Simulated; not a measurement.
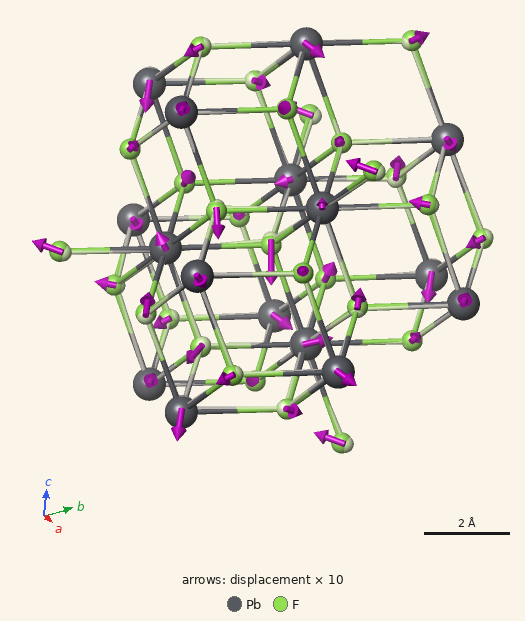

This is a relaxation of crystalline PbF$_{2}$ (set up in P1). The starting structure is drawn faded, the final one solid; purple arrows show the displacements, magnified 10 times.

Style: ball-and-stick. Shown: the atoms within 5.8 Å of the atom that moves most (axes of the cell of the calculation, reduced to other axes), slightly off an axis. Lengths and directions refer to the drawn axes.

The calculation used DFT PBEsol, scalar-relativistic, plane waves, PAW.

The input:
```yaml
crystal:
  lattice:
    - [0.0, 5.8986117102, -5.8986117102]
    - [5.8986117102, 5.8986117102, 0.0]
    - [5.8986117102, 0.0, -5.8986117102]
  atoms:
    - { symbol: Pb, position: [-0.0071339197, 0.0056340114, 0.5060646922] }
    - { symbol: Pb, position: [-0.0108068799, 0.5086925684, 0.5000145598] }
    - { symbol: Pb, position: [0.4961083962, -0.0018877731, 0.4971076956] }
    - { symbol: Pb, position: [0.5020935364, 0.4999071708, 0.5083794193] }
    - { symbol: Pb, position: [-0.0010149772, 4.89019e-05, 0.9961406246] }
    - { symbol: Pb, position: [0.0060151043, 0.4982174797, 0.9985978252] }
    - { symbol: Pb, position: [0.4950486933, -0.0037127914, 1.0062853536] }
    - { symbol: Pb, position: [0.5026978686, 0.5030686762, 0.9916045617] }
    - { symbol: F, position: [0.1261194898, 0.1217394001, 0.1229584921] }
    - { symbol: F, position: [0.1344768928, 0.6193854501, 0.1178236626] }
    - { symbol: F, position: [0.6245429363, 0.1247651963, 0.1343370814] }
    - { symbol: F, position: [0.623054781, 0.6361661111, 0.1191809174] }
    - { symbol: F, position: [0.1221325232, 0.1250094685, 0.6185792] }
    - { symbol: F, position: [0.1220233939, 0.6350379466, 0.6178741419] }
    - { symbol: F, position: [0.6302237701, 0.1188255614, 0.6261049749] }
    - { symbol: F, position: [0.6286334892, 0.6146001935, 0.6303542423] }
    - { symbol: F, position: [0.3700389776, 0.3755327368, 0.3732917312] }
    - { symbol: F, position: [0.3665376523, 0.8770087497, 0.3744736591] }
    - { symbol: F, position: [0.8671293528, 0.3734592732, 0.3794605546] }
    - { symbol: F, position: [0.87831279, 0.8788852734, 0.3707786126] }
    - { symbol: F, position: [0.3712124258, 0.3725322471, 0.8688206138] }
    - { symbol: F, position: [0.3817086952, 0.871717588, 0.8709507144] }
    - { symbol: F, position: [0.8762926895, 0.3771524519, 0.8872656185] }
    - { symbol: F, position: [0.8736763263, 0.8727045993, 0.8729075148] }
basis:
  ecutwfc: 420
  xc_grid: 2
kpoints:
  mp_grid: { grid: [2, 2, 2], shift: [0.0, 0.0, 0.0] }
hamiltonian:
  xc: pbesol
scf:
  occupations: { method: gaussian, width: 0.02 }
output:
  forces: true
  stress: false
  eigenvalues: true
relax:
  adjacent_minimum: "off"
  f_tol: 0.03
  max_steps: 25
```

Launched with:
```bash
dft run input.yaml --threads 8 --pin off --max-ram 14336MiB --backend cpu --events-out ev --progress --plain --runs-dir out
```

Q: Which element moves most?

A: Fluorine: up to 0.12 Å, against 0.09 Å for lead.

Q: What happened in the run?

A: The atom that moves furthest is F23 (0.12 Å roughly along [1 0 −1]). By element the largest moves are F 0.12 Å, Pb 0.09 Å. The cell stays as it was. Among the contacts that change: Pb4–F17 2.667 → 2.555 Å, Pb7–F12 2.454 → 2.551 Å, Pb4–F12 2.652 → 2.555 Å, Pb1–F13 2.461 → 2.552 Å. Among the angles between lasting bonds that change: Pb6–F23–Pb8 114.0° → 109.5°, F16–Pb2–F20 75.0° → 70.6°, F10–Pb8–F23 176.1° → 179.9°. The space group (tolerance 0.01 Å) goes from P1 (No. 1) to Fm-3m (No. 225). The energy falls by 0.224 eV per cell of the calculation in 2 accepted moves (4 points after the start). Largest force component: 0.59 eV/Å at the start, 0.0034 eV/Å at the end. The line search rejected the trial step at point 1 of the run, counted from 0. 1 step only repeated the SCF at the same geometry.

The PBEsol relaxation behind this (24 atoms in its input) took 23 s of wall time on 8 threads of Arm Neoverse V1, with a peak memory of 2.1 GiB. The host was shared, so the time is rough. The program was a development build.
